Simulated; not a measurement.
The structure in question:

```cif
data_structure
_symmetry_space_group_name_H-M 'P 1'
_symmetry_Int_Tables_number 1
_cell_length_a 5.2133
_cell_length_b 5.2133
_cell_length_c 2.9207
_cell_angle_alpha 90.000
_cell_angle_beta 90.000
_cell_angle_gamma 120.000
_cell_volume 68.74
loop_
_atom_site_label
_atom_site_type_symbol
_atom_site_fract_x
_atom_site_fract_y
_atom_site_fract_z
_atom_site_occupancy
Ta1 Ta 0.33333 0.66667 0.50000 1
Ta2 Ta 0.66667 0.33333 0.50000 1
Ta3 Ta 0.00000 0.00000 0.00000 1
N1 N 0.39285 0.00000 0.00000 1
N2 N 0.60715 0.60715 0.00000 1
N3 N 0.00000 0.39285 0.00000 1
```

Q: Summarise the structure in words.

A: Its composition is TaN. Space group P-62m (No. 189), lattice primitive hexagonal. It has 6 atoms to the cell (3 Ta, 3 N). N bonds to five Ta at 2.05 to 2.17 Å. Ta takes two kinds of site: 2d with six N and five Ta (2.17 Å to N, 2.92 to 3.01 Å to Ta); 1a with three N and two Ta in a distorted trigonal bipyramidal arrangement (2.05 Å to N, 2.92 Å to Ta). Not all metal-metal contacts are counted. The bonds build a three-dimensional framework.

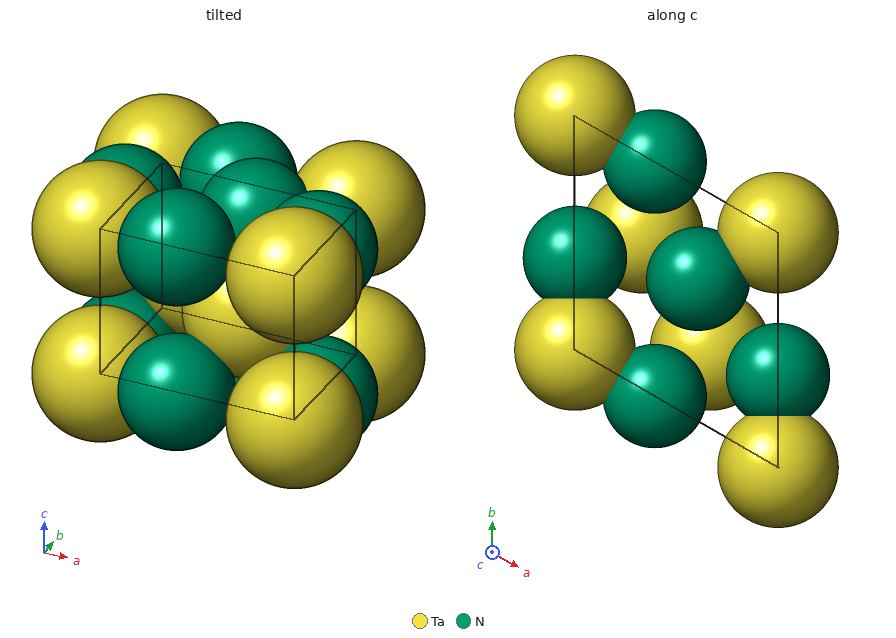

View slightly off an axis and along the c axis, drawn as a space-filling model. The lines enclose the conventional unit cell; boundary atoms appear with their images. Colours: tantalum yellow, nitrogen teal.

The initial geometry was a structure as deposited in the Crystallography Open Database. The cell was then strained or its atoms displaced on purpose. It was run through an electronic-structure code as a DFT input.

Cost: the run behind this (6 atoms in its input) took 6.7 s of wall time on 2 threads of Arm Neoverse V1, with a peak memory of 0.4 GiB. The command was `dft run input.yaml --threads 2 --pin off --max-ram 6144MiB --backend cpu --events-out ev --progress --plain --runs-dir out`. The host was shared, and the program was a development build.
